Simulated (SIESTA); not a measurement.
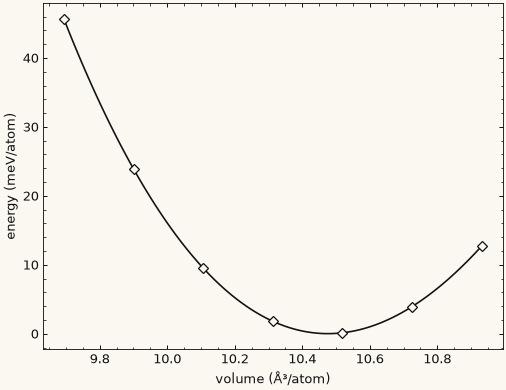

The plot gives the computed energy against volume.

How it was computed, with SIESTA 5.4.2: DFT in numerical atomic orbitals with pseudopotentials, no spin polarisation; energies at scaled volumes of the given cell, shape and fractions fixed, counted from the fit's minimum, third-order Birch-Murnaghan fit. Level: PBEsol.

Question: For which of these solids was it computed?
A. CdTe, F-43m (No. 216)
B. C, C2/m (No. 12)
C. SiC, P6_3mc (No. 186)

Answer: C, SiC: energy from 0.11 meV/atom to 45.65 meV/atom, V0 10.48 Å³/atom, B0 220 GPa. The others give: CdTe, energy from 0.25 meV/atom to 44.96 meV/atom, V0 33.93 Å³/atom, B0 46.7 GPa; C, energy from 0.01 meV/atom to 81.62 meV/atom, V0 9.524 Å³/atom, B0 252 GPa.

For C, limits of the calculation: mulliken charges mean little with such far-reaching orbitals; the atomic fractions, and in a volume scan the shape, are frozen while scaling, which makes layered, chain and framework solids too stiff.

For CdTe, limits of the calculation: mulliken charges mean little with such far-reaching orbitals.

For SiC, limits of the calculation: mulliken charges mean little with such far-reaching orbitals; the atomic fractions, and in a volume scan the shape, are frozen while scaling, which makes layered, chain and framework solids too stiff.

Cost: 3 timed runs behind this (PBEsol equation of state; inputs of 2 to 8 atoms) took 3.1 to 11 min of wall time each, on one thread of various Arm Neoverse and Intel Xeon processors. The hosts were shared with other jobs.
